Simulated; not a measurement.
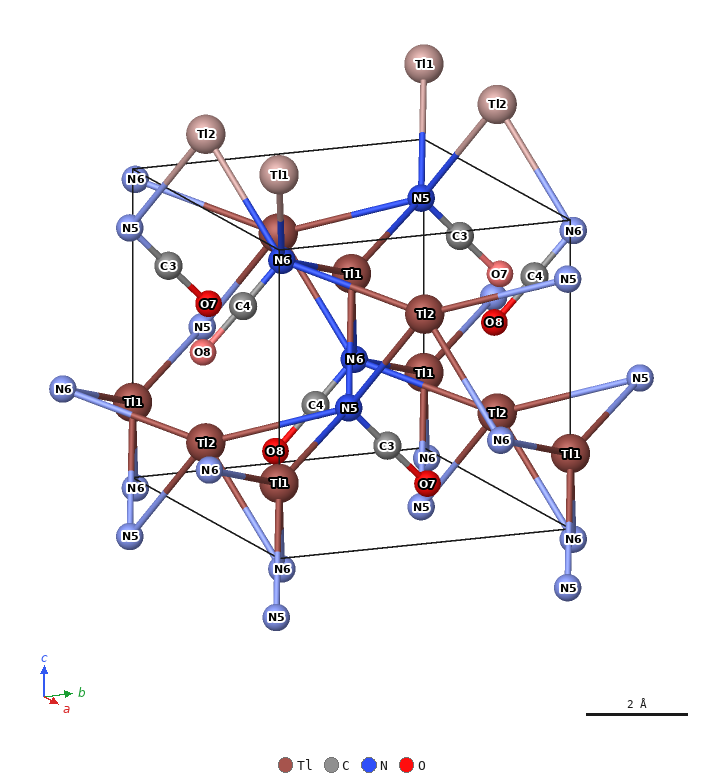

Fig. 1: The starting structure (ball-and-stick view of the cell 2 times as large as that of the calculation, set on its symmetry axes, seen slightly off an axis; neighbours outside the cell are drawn fainter; atoms are numbered from 1 in the order of the input).

TlCNO: geometry relaxation (part 1 of 3)

System: TlCNO (Ima2, 8 atoms in the cell).
Method: DFT PBE+D3(BJ), scalar-relativistic, plane waves, PAW, no spin polarisation.

The structure derives from a Materials Project entry. Figures and captions count atoms from 1; the log counts them from 0 in places.

### Input
```yaml
crystal:
  lattice:
    - [-3.701344, 3.166629, 3.17163]
    - [3.701344, -3.166629, 3.17163]
    - [3.701344, 3.166629, -3.17163]
  atoms:
    - { symbol: Tl, position: [0.243867, 0.243867, 0.0] }
    - { symbol: Tl, position: [0.243867, 0.743867, 0.5] }
    - { symbol: C, position: [0.749845, 0.002305, 0.24754] }
    - { symbol: C, position: [0.754765, 0.502305, 0.75246] }
    - { symbol: "N", position: [0.752495, 0.13779, 0.114705] }
    - { symbol: "N", position: [0.023085, 0.63779, 0.885295] }
    - { symbol: O, position: [0.75124, 0.866038, 0.385202] }
    - { symbol: O, position: [0.480836, 0.366038, 0.614798] }
basis:
  ecutwfc: 420
kpoints:
  mp_grid: { grid: [4, 4, 4] }
hamiltonian:
  xc: pbe
  dispersion: d3bj
scf:
  occupations: { method: gaussian, width: 0.02 }
output:
  forces: true
  stress: true
  eigenvalues: true
  write_density: true
  write_potential: true
  elf: true
  volumetric_format: npy
relax:
  adjacent_minimum: "off"
  f_tol: 0.02
  max_steps: 70
  cell: { stress_tol: 0.1 }
```

Run on 2 threads of Arm Neoverse V1, 24 GiB of memory available, shared host.

Launched with:
```bash
dft run input.yaml --threads 2 --pin off --max-ram 5120MiB --backend cpu --events-out ev --progress --plain --runs-dir out
```

### The program's output
```
Engine: dft, aarch64-unknown-linux-gnu
Pseudopotentials: kind: paw
Pseudopotential: Tl, paw, valence charge 13, recommended cutoff 420 eV (normal), Tl.paw
Pseudopotential: C, paw, valence charge 4, recommended cutoff 420 eV (normal), C.paw
Pseudopotential: N, paw, valence charge 5, recommended cutoff 420 eV (normal), N.paw
Pseudopotential: O, paw, valence charge 6, recommended cutoff 420 eV (normal), O.paw
Functional definition: PBE
  parameter kappa = 0.804
  parameter beta = 0.06672455060314922
  exchange = pbe_x(kappa = kappa, mu = beta*pi^2/3)
  correlation = pbe_c(beta = beta)
Crystal: 8 atoms, lattice volume = 148.696 Å³
Basis set: ecut = 420 eV, 2901 PW (Γ), exchange–correlation on 80×80×80 points (8 copies of the dense FFT grid, shifted against one another)
Bands: 36, of which v1, the nominal top of the filled ones, is band 28 counted from 1 (27 counted from 0)
Symmetry: 4 space group operations
Space group: Ima2 (ITA 46), of the structure as read, at distance tolerance 5.3e-5 Å
k-points: 18 of 64 (time reversal used)
Non-local potential: Tl, projectors of the file, l = 0: 2, l = 1: 2, l = 2: 2, l = 3: 1
Non-local potential: C, projectors of the file, l = 0: 2, l = 1: 2, l = 2: 1
Non-local potential: N, projectors of the file, l = 0: 2, l = 1: 2, l = 2: 1
Non-local potential: O, projectors of the file, l = 0: 2, l = 1: 2, l = 2: 1
PAW form: soft (Blöchl's): semilocal exchange-correlation on the pseudo side does not see the compensation charge
PAW one-centre angular grid: Tl, 590 points (default); XC on 64 Gauss nodes
PAW one-centre angular grid: C, 110 points (default); XC on 64 Gauss nodes
PAW one-centre angular grid: N, 110 points (default); XC on 64 Gauss nodes
PAW one-centre angular grid: O, 110 points (default); XC on 64 Gauss nodes
Initial density: superposition of atomic densities (neutral atoms: chi_scale 0, normalization atom), corrected by the library's trained network
Initial wavefunctions: pseudopotential atomic-orbital guess
Functional: x = pbe(κ = 0.804, μ = 0.2195149727645171), c = pbe(β = 0.06672455060314922)
SCF iter   1: F=—  HF=-25293.361341 eV  |F-HF|=—  |Δ(HF+E_count)|=         —  Δρ=2.58e-3  dr2=1.10e-2  ethr=1.77e-3  ⟨swp⟩=6.4  Hψ=2941  notcnv=0  defer=1
preconditioner: auto → Resta (q_TF=auto, 2.318 Å⁻¹)  ε∞=3.9  [insulator: Δε(μ)=2.526 eV  Ē_g=13.406 eV  σ=0.020 eV  W_gap=1.00  n_scr=26 (ndim 8)  ℏωp=22.8 eV  f_vac=0.063  D(μ)=0.00/eV (n_scr^D=0)  ε∞_Penn≈3.9]
SCF iter   2: F=—  HF=-25293.362899 eV  |F-HF|=—  |Δ(HF+E_count)|=   1.56e-3  Δρ=1.37e-3  dr2=1.88e-3  ethr=1.96e-5  ⟨swp⟩=2.0  Hψ=1139  notcnv=0  defer=49
SCF iter   3: F=—  HF=-25293.363605 eV  |F-HF|=—  |Δ(HF+E_count)|=   7.06e-4  Δρ=5.75e-4  dr2=6.06e-4  ethr=3.36e-6  ⟨swp⟩=2.2  Hψ=1045  notcnv=0  defer=49
SCF iter   4: F=—  HF=-25293.363955 eV  |F-HF|=—  |Δ(HF+E_count)|=   3.50e-4  Δρ=1.42e-4  dr2=4.14e-5  ethr=1.08e-6  ⟨swp⟩=2.2  Hψ=810  notcnv=0  defer=49
SCF iter   5: F=—  HF=-25293.363973 eV  |F-HF|=—  |Δ(HF+E_count)|=   1.80e-5  Δρ=9.09e-5  dr2=1.11e-5  ethr=7.38e-8  ⟨swp⟩=2.0  Hψ=1071  notcnv=0  defer=49
SCF iter   6: F=—  HF=-25293.363973 eV  |F-HF|=—  |Δ(HF+E_count)|=   5.55e-7  Δρ=3.11e-5  dr2=9.02e-7  ethr=1.98e-8  ⟨swp⟩=2.0  Hψ=1103  notcnv=0  defer=49
SCF iter   7: F=-25293.363975 eV  HF=-25293.363975 eV  |F-HF|=1.41e-7  |Δ(HF+E_count)|=   1.59e-6  Δρ=7.94e-6  dr2=8.64e-8  ethr=1.79e-10  ⟨swp⟩=11.4  Hψ=5076  notcnv=0
WARN: dispersion: an atom stands within reach of a switch of its C6 between two reference coordination numbers of its element: through that C6 alone, e_disp changes by 0.025 eV or more while the distances to its neighbours run over a stretch of 0.05 Å that contains this geometry (sites counted from 0 in the run's list of atoms or, in a supercell that it derives, in that cell's: here a list of 8) — site 0 (Tl): coordination number 1.529 (about 1.27 to 1.79 with every neighbour 0.05 Å farther or nearer), switch near 1.428 between the references 1.930 (weight 0.69) and 0.927 (weight 0.31), e_disp changing by some 0.08 eV; site 1 (Tl): coordination number 1.529 (about 1.27 to 1.79 with every neighbour 0.05 Å farther or nearer), switch near 1.428 between the references 1.930 (weight 0.69) and 0.927 (weight 0.31), e_disp changing by some 0.08 eV; some 0.17 eV in sum. This is how the published method behaves, and the energy and the forces stay consistent. Where you compare this geometry's total energy with another's, compare their components.e_disp too, and, where the geometries are yours to choose, keep both on one side of the switch, which a site's coordination number tells: a relaxation that ends in reach of it can search the other side under relax.adjacent_minimum: search, except where no move that the cell, the constraints and the symmetry allow carries the atom there
SCF 1 converged in 7 iterations: F = -25293.363975 eV  dr2 = 8.64e-8
  greatest PAW one-centre occupation: 0.968 electrons in one spin orbital (limit 2), on the Tl atom at site 0 (counted from 0), in its partial waves of l = 2
relax step   1: F+E_penalty+E_count = -25293.36397519 eV  Δ(F+E_penalty+E_count) = +0.000e0 eV  max|allowed force component| = 3.640e-1 eV/Å  Δτ_max = 0.0000 Å  P = +2.096 GPa  Ω = 148.696 Å³  (7 SCF iters, dr2 threshold 1.00e-7 eV, accepted)
Crystal: 8 atoms, lattice volume = 161.073 Å³
Basis set: ecut = 420 eV, 3113 PW (Γ), exchange–correlation on 80×80×80 points (8 copies of the dense FFT grid, shifted against one another)
Initial density: handed on by an earlier stage of this run
Initial wavefunctions: those handed on with the density
iter 1 solved again at ethr=1.58e-4 eV; its pass at ethr=3.10e-3 eV (dr2=8.82e-2 eV) is discarded
SCF iter   1: F=—  HF=-25293.419283 eV  |F-HF|=—  |Δ(HF+E_count)|=         —  Δρ=6.77e-3  dr2=9.27e-2  ethr=1.58e-4  ⟨swp⟩=2.1  Hψ=3593  notcnv=0
preconditioner: auto → Resta (q_TF=auto, 2.288 Å⁻¹)  ε∞=3.7  [insulator: Δε(μ)=2.675 eV  Ē_g=13.251 eV  σ=0.020 eV  W_gap=1.00  n_scr=26 (ndim 8)  ℏωp=21.9 eV  f_vac=0.100  D(μ)=0.00/eV (n_scr^D=0)  ε∞_Penn≈3.7]
SCF iter   2: F=—  HF=-25293.402287 eV  |F-HF|=—  |Δ(HF+E_count)|=   1.70e-2  Δρ=3.86e-3  dr2=2.14e-2  ethr=1.58e-4  ⟨swp⟩=2.4  Hψ=1229  notcnv=0
SCF iter   3: F=—  HF=-25293.398588 eV  |F-HF|=—  |Δ(HF+E_count)|=   3.70e-3  Δρ=1.67e-3  dr2=7.54e-3  ethr=3.81e-5  ⟨swp⟩=2.0  Hψ=1122  notcnv=0  defer=47
SCF iter   4: F=—  HF=-25293.397329 eV  |F-HF|=—  |Δ(HF+E_count)|=   1.26e-3  Δρ=8.16e-4  dr2=1.68e-3  ethr=1.35e-5  ⟨swp⟩=2.2  Hψ=832  notcnv=0  defer=47
SCF iter   5: F=—  HF=-25293.397057 eV  |F-HF|=—  |Δ(HF+E_count)|=   2.72e-4  Δρ=2.52e-4  dr2=1.84e-4  ethr=3.01e-6  ⟨swp⟩=2.3  Hψ=957  notcnv=0  defer=47
SCF iter   6: F=—  HF=-25293.397064 eV  |F-HF|=—  |Δ(HF+E_count)|=   7.32e-6  Δρ=7.28e-5  dr2=9.35e-6  ethr=3.29e-7  ⟨swp⟩=2.0  Hψ=1089  notcnv=0  defer=47
SCF iter   7: F=-25293.397082 eV  HF=-25293.397080 eV  |F-HF|=1.17e-6  |Δ(HF+E_count)|=   1.60e-5  Δρ=1.92e-5  dr2=6.97e-7  ethr=1.43e-9  ⟨swp⟩=12.5  Hψ=5539  notcnv=0
SCF 2 converged in 7 iterations: F = -25293.397082 eV  dr2 = 6.97e-7
[... from here on the iterations of each SCF are left out, up to the last one ...]
relax step   2: F+E_penalty+E_count = -25293.39708161 eV  Δ(F+E_penalty+E_count) = -3.311e-2 eV  max|allowed force component| = 1.747e-1 eV/Å  Δτ_max = 0.0248 Å  P = -2.321 GPa  Ω = 161.073 Å³  energy of the carried Pulay correction = -2.802e-2 eV  (7 SCF iters, dr2 threshold 8.00e-7 eV, accepted)
Crystal: 8 atoms, lattice volume = 154.962 Å³
Basis set: ecut = 420 eV, 3013 PW (Γ), exchange–correlation on 80×80×80 points (8 copies of the dense FFT grid, shifted against one another)
preconditioner: auto → Resta (q_TF=auto, 2.303 Å⁻¹)  ε∞=3.8  [insulator: Δε(μ)=2.560 eV  Ē_g=13.347 eV  σ=0.020 eV  W_gap=1.00  n_scr=26 (ndim 8)  ℏωp=22.3 eV  f_vac=0.070  D(μ)=0.00/eV (n_scr^D=0)  ε∞_Penn≈3.8]
WARN: dispersion: an atom stands within reach of a switch of its C6 between two reference coordination numbers of its element: through that C6 alone, e_disp changes by 0.025 eV or more while the distances to its neighbours run over a stretch of 0.05 Å that contains this geometry (sites counted from 0 in the run's list of atoms or, in a supercell that it derives, in that cell's: here a list of 8) — site 0 (Tl): coordination number 1.207 (about 1.00 to 1.42 with every neighbour 0.05 Å farther or nearer), switch near 1.428 between the references 0.927 (weight 0.85) and 1.930 (weight 0.14), e_disp changing by some 0.06 eV; site 1 (Tl): coordination number 1.207 (about 1.00 to 1.42 with every neighbour 0.05 Å farther or nearer), switch near 1.428 between the references 0.927 (weight 0.85) and 1.930 (weight 0.14), e_disp changing by some 0.06 eV; some 0.11 eV in sum. This is how the published method behaves, and the energy and the forces stay consistent. Where you compare this geometry's total energy with another's, compare their components.e_disp too, and, where the geometries are yours to choose, keep both on one side of the switch, which a site's coordination number tells: a relaxation that ends in reach of it can search the other side under relax.adjacent_minimum: search, except where no move that the cell, the constraints and the symmetry allow carries the atom there
SCF 3 converged in 7 iterations: F = -25293.472524 eV  dr2 = 1.78e-7
relax step   3: F+E_penalty+E_count = -25293.47252406 eV  Δ(F+E_penalty+E_count) = -7.544e-2 eV  max|allowed force component| = 1.037e-1 eV/Å  Δτ_max = 0.0243 Å  P = -0.356 GPa  Ω = 154.962 Å³  energy of the carried Pulay correction = -1.447e-2 eV  (7 SCF iters, dr2 threshold 8.00e-7 eV, accepted)
Crystal: 8 atoms, lattice volume = 154.301 Å³
Basis set: ecut = 420 eV, 3005 PW (Γ), exchange–correlation on 80×80×80 points (8 copies of the dense FFT grid, shifted against one another)
preconditioner: auto → Resta (q_TF=auto, 2.304 Å⁻¹)  ε∞=3.8  [insulator: Δε(μ)=2.573 eV  Ē_g=13.386 eV  σ=0.020 eV  W_gap=1.00  n_scr=26 (ndim 8)  ℏωp=22.4 eV  f_vac=0.075  D(μ)=0.00/eV (n_scr^D=0)  ε∞_Penn≈3.8]
WARN: dispersion: an atom stands within reach of a switch of its C6 between two reference coordination numbers of its element: through that C6 alone, e_disp changes by 0.025 eV or more while the distances to its neighbours run over a stretch of 0.05 Å that contains this geometry (sites counted from 0 in the run's list of atoms or, in a supercell that it derives, in that cell's: here a list of 8) — site 0 (Tl): coordination number 1.220 (about 1.01 to 1.43 with every neighbour 0.05 Å farther or nearer), switch near 1.428 between the references 0.927 (weight 0.84) and 1.930 (weight 0.16), e_disp changing by some 0.06 eV; site 1 (Tl): coordination number 1.220 (about 1.01 to 1.43 with every neighbour 0.05 Å farther or nearer), switch near 1.428 between the references 0.927 (weight 0.84) and 1.930 (weight 0.16), e_disp changing by some 0.06 eV; some 0.12 eV in sum. This is how the published method behaves, and the energy and the forces stay consistent. Where you compare this geometry's total energy with another's, compare their components.e_disp too, and, where the geometries are yours to choose, keep both on one side of the switch, which a site's coordination number tells: a relaxation that ends in reach of it can search the other side under relax.adjacent_minimum: search, except where no move that the cell, the constraints and the symmetry allow carries the atom there
SCF 4 converged in 7 iterations: F = -25293.466407 eV  dr2 = 4.56e-8
relax step   4: F+E_penalty+E_count = -25293.46640650 eV  Δ(F+E_penalty+E_count) = +6.118e-3 eV  max|allowed force component| = 7.386e-1 eV/Å  Δτ_max = 0.0149 Å  P = +0.613 GPa  Ω = 154.301 Å³  energy of the carried Pulay correction = -1.297e-2 eV  (7 SCF iters, dr2 threshold 8.00e-7 eV, rejected (line search))
Crystal: 8 atoms, lattice volume = 154.464 Å³
preconditioner: auto → Resta (q_TF=auto, 2.304 Å⁻¹)  ε∞=3.8  [insulator: Δε(μ)=2.559 eV  Ē_g=13.341 eV  σ=0.020 eV  W_gap=1.00  n_scr=26 (ndim 8)  ℏωp=22.4 eV  f_vac=0.076  D(μ)=0.00/eV (n_scr^D=0)  ε∞_Penn≈3.8]
WARN: dispersion: an atom stands within reach of a switch of its C6 between two reference coordination numbers of its element: through that C6 alone, e_disp changes by 0.025 eV or more while the distances to its neighbours run over a stretch of 0.05 Å that contains this geometry (sites counted from 0 in the run's list of atoms or, in a supercell that it derives, in that cell's: here a list of 8) — site 0 (Tl): coordination number 1.216 (about 1.01 to 1.43 with every neighbour 0.05 Å farther or nearer), switch near 1.428 between the references 0.927 (weight 0.84) and 1.930 (weight 0.15), e_disp changing by some 0.06 eV; site 1 (Tl): coordination number 1.216 (about 1.01 to 1.43 with every neighbour 0.05 Å farther or nearer), switch near 1.428 between the references 0.927 (weight 0.84) and 1.930 (weight 0.15), e_disp changing by some 0.06 eV; some 0.12 eV in sum. This is how the published method behaves, and the energy and the forces stay consistent. Where you compare this geometry's total energy with another's, compare their components.e_disp too, and, where the geometries are yours to choose, keep both on one side of the switch, which a site's coordination number tells: a relaxation that ends in reach of it can search the other side under relax.adjacent_minimum: search, except where no move that the cell, the constraints and the symmetry allow carries the atom there
SCF 5 converged in 9 iterations: F = -25293.476358 eV  dr2 = 2.05e-11
relax step   5: F+E_penalty+E_count = -25293.47635796 eV  Δ(F+E_penalty+E_count) = -3.834e-3 eV  max|allowed force component| = 3.958e-2 eV/Å  Δτ_max = 0.0076 Å  P = -0.024 GPa  Ω = 154.464 Å³  energy of the carried Pulay correction = -1.334e-2 eV  (9 SCF iters, accepted)
```

Run time: the PBE+D3(BJ) cell relaxation behind this (8 atoms in its input) took 62 s of wall time on 2 threads of Arm Neoverse V1. The machine was shared, so the time is rough. The program was a development build.
